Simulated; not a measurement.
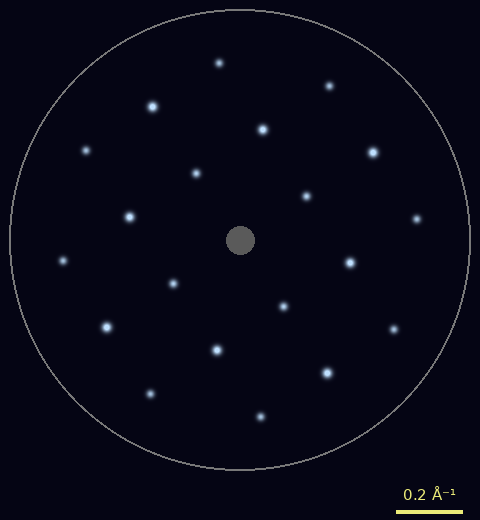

Simulated LEED pattern at 110 eV and normal incidence, from the upper face of a slab model. Spot positions follow from the surface net; brightness is a rough single-scattering estimate from the outer layers, good only for telling present from absent.

**What surface net do the spots show?**

The spots form a square reciprocal net with shortest vectors 0.241 and 0.241 Å⁻¹ at 90.0°. The primitive real-space mesh has edges 4.14 and 4.14 Å at 90.0° (or its supplement) and area 17.1 Å².

The slab has composition Ti4Al2HC2 (9 atoms a cell, 7.1 Å thick). Structure: coordinates from a relaxation in a fixed cell under constraints with DFT PBEsol, scalar-relativistic, plane waves, PAW.

**Which atoms form the outermost layer?**

The highest atoms of the upper face (within 0.6 Å of the top) are H; the spot positions alone do not show this.

Time and hardware: the PBEsol relaxation behind this (9 atoms in its input) took 2.7 min of wall time on one thread (processor not recorded). The program was a development build.
